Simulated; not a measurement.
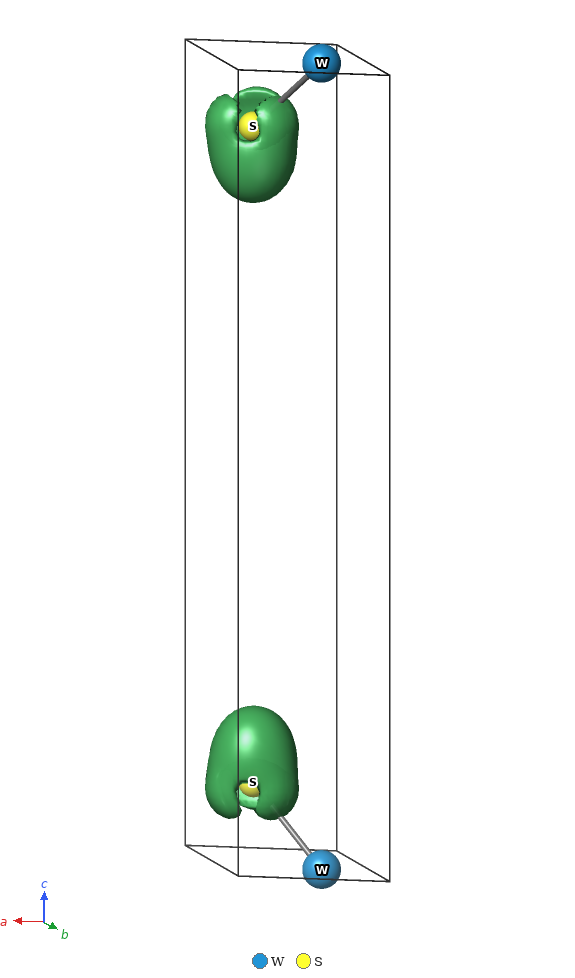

The picture shows: WS2. Isosurface of the ELF at 0.8 (green), seen at an oblique angle. Core shells and regions of very low density are left out. Sticks mark near contacts.

Space group P-6m2; a cell that goes back to a database of computed crystals (as listed there, or changed since), not necessarily the ambient phase; started from the database structure prototype, which need not be the ambient phase.

Method: DFT, PBE-D4, plane waves, PAW.

The calculation's input:

```
crystal:
  lattice:
    - [3.1597199501, 0.0, 0.0]
    - [-1.579859975, 2.7363977456, 0.0]
    - [0.0, 0.0, 16.9394839867]
  atoms:
    - { symbol: W, position: [0.3333333333, 0.6666666667, 0.0] }
    - { symbol: S, position: [0.6666666667, 0.3333333333, 0.9069628234] }
    - { symbol: S, position: [0.6666666667, 0.3333333333, 0.0930371766] }
kpoints:
  mp_grid: { grid: [12, 12, 2] }
hamiltonian:
  xc: pbe
  dispersion: d4
scf:
  occupations: { method: fermi_dirac, width: 0.02 }
relax:
  f_tol: 0.005
  cell: {}
output:
  write_density: true
  write_potential: true
  elf: true
  volumetric_format: npy
```

Command:

```sh
dft run input.yaml --threads 2 --pin off --max-ram 2211MiB --backend cpu --events-out ev --progress --plain --runs-dir out
```

Below, planes, directions and counts refer to the conventional cell (a = 3.16 Å, b = 3.16 Å, c = 16.94 Å, α = 90.00°, β = 90.00°, γ = 120.00°).

The fields are those of the relaxed geometry.

**Describe the localisation domains.**

The ELF exceeds this value in two regions wrapped around S (the valence shell of each), counted in one cell of 3 atoms. Any copies at cell faces, edges or corners count once. Along the contacts the grid gives the following. W–S (2.41 Å): the ELF peaks at about 0.85 in the valence shell of S, 0.8 Å from its nucleus, and is about 0.50 at the midpoint.

**Does the calculation make it a metal, or give it a gap?**

It is gapped, with a Kohn–Sham gap of 1.9 eV on the k-point mesh (the band edges may lie off the mesh, which would make the gap smaller).

The PBE-D4 relaxation behind this (3 atoms in its input) took 6.1 s (wall time) on 2 threads of Intel Xeon 6975P-C (Granite Rapids), with a peak memory of 0.5 GiB. The host was shared, and the program was a development build.
